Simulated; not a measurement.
## Electronic structure of Si2Mo in real space

The calculation's input:

```
crystal:
  lattice:
    - [4.5744403908, 0.0, 0.0]
    - [-2.2872201954, 3.9615815865, 0.0]
    - [0.0, 0.0, 6.5665572496]
  atoms:
    - { symbol: Si, position: [0.1559072246, 0.8237710054, 0.8200459786] }
    - { symbol: Si, position: [0.3172167639, 0.1513036301, 0.1571142675] }
    - { symbol: Si, position: [0.8255160741, 0.6567444143, 0.4962650445] }
    - { symbol: Si, position: [0.8275710941, 0.1521071359, 0.846620688] }
    - { symbol: Si, position: [0.660544503, 0.8229674996, 0.1762190658] }
    - { symbol: Si, position: [0.1538522045, 0.3134166752, 0.5037349555] }
    - { symbol: Mo, position: [0.5055335625, 0.0067496023, 0.5] }
    - { symbol: Mo, position: [0.0050304318, 0.5080363929, 0.1666666667] }
    - { symbol: Mo, position: [0.5068203531, 0.5085395236, 0.8333333333] }
basis:
  ecutwfc: 420
kpoints:
  mp_grid: { grid: [12, 12, 6] }
hamiltonian:
  xc: pbesol
scf:
  occupations: { method: gaussian, width: 0.15 }
output:
  forces: true
  stress: true
  eigenvalues: true
  write_density: true
  write_potential: true
  elf: true
  volumetric_format: npy
```

Command:

```sh
dft run input.yaml --threads 2 --pin off --max-ram 5120MiB --backend cpu --events-out ev --progress --plain --runs-dir out
```

Below, planes, directions and counts refer to the conventional cell (a = 4.57 Å, b = 4.57 Å, c = 6.57 Å, α = 90.00°, β = 90.00°, γ = 120.00°).

Space group P1; a cell that goes back to a database of computed crystals (as listed there, or changed since), not necessarily the ambient phase; not relaxed (largest force 0.7 eV/Å); computed without spin polarisation.

Level of theory: DFT PBEsol, scalar-relativistic, plane waves, PAW.

Core electrons are frozen (PAW), and the valence fields are smoothed inside the atomic spheres.

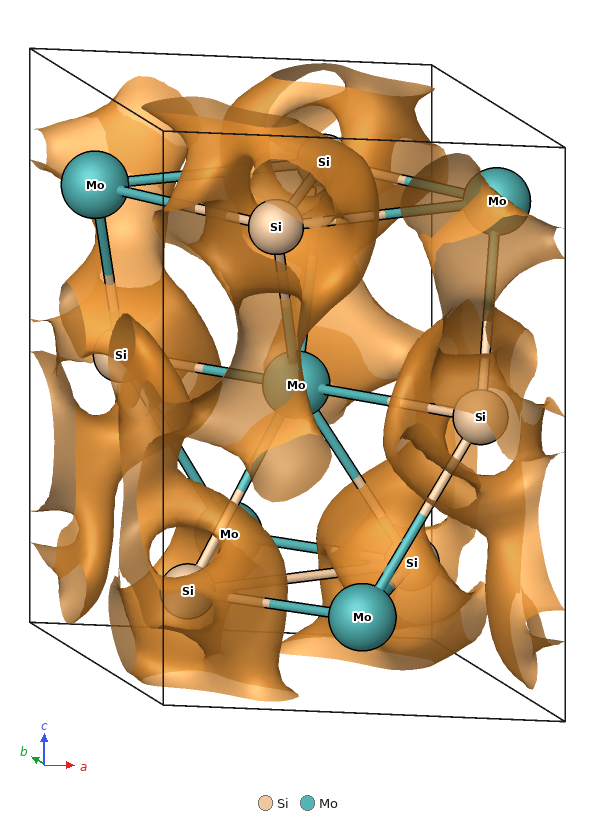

Figure 1. Isosurface of the electron localisation function at 0.6 (orange), seen slightly off an axis. Only the valence region is drawn (cores and ρ < 0.01 e/Å³ removed). Sticks mark near contacts.

Describe the localisation domains.

Answer. At this value the surface marks out channels that run through the cell in one direction, counted in one cell of 9 atoms. Regions shared between cells count once. Along the contacts the grid gives the following. Si–Si (2.48 Å): the ELF peaks at about 0.70 between the atoms. Si–Mo (2.52 Å): the ELF peaks at about 0.70 in the valence shell of Si, 0.9 Å from its nucleus, and is about 0.40 at the midpoint.

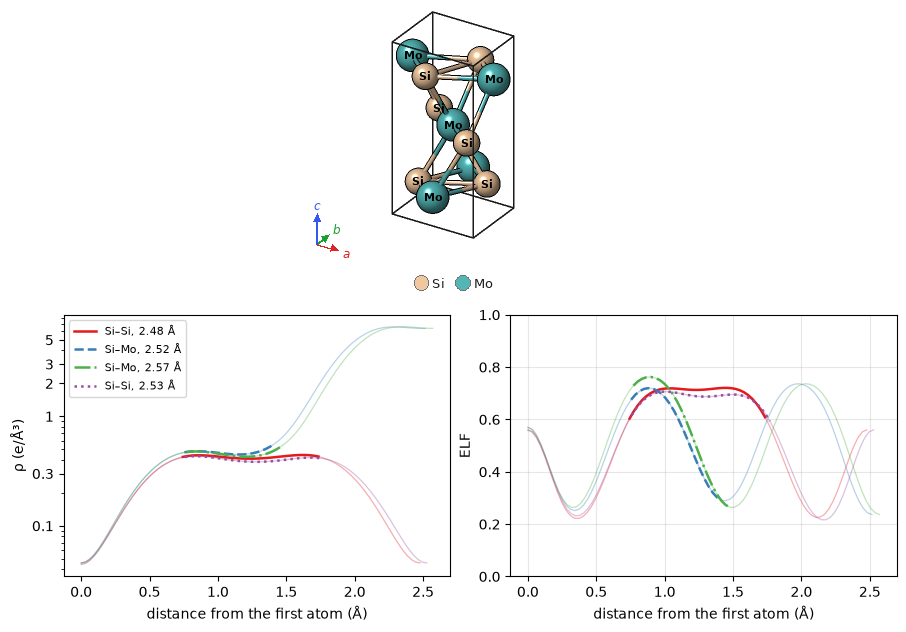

Figure 2. Valence pseudo-density and ELF along straight lines between neighbouring atoms. Thin, pale parts lie inside the atomic spheres. The structure is drawn too.

What can be read from the curves?

Answer. Si–Si (2.48 Å): ρ at the midpoint is about 0.41 e/Å³; the ELF peaks at about 0.70 between the atoms.
Si–Mo (2.52 Å): ρ at the midpoint is about 0.46 e/Å³; the ELF peaks at about 0.70 in the valence shell of Si, 0.9 Å from its nucleus, and is about 0.40 at the midpoint.
Si–Mo (2.57 Å): ρ is about 0.43 e/Å³ halfway; the ELF peaks at about 0.75 in the valence shell of Si, 0.9 Å from its nucleus, and is about 0.40 at the midpoint.
Si–Si (2.53 Å): the density is about 0.38 e/Å³ at the midpoint; the ELF peaks at about 0.70 between the atoms.

The PBEsol single point behind this (9 atoms in its input) needed 2.1 min on 2 threads of Arm Neoverse V2, with a peak memory of 1.5 GiB. The host was shared, so the time is rough. The program was a development build.
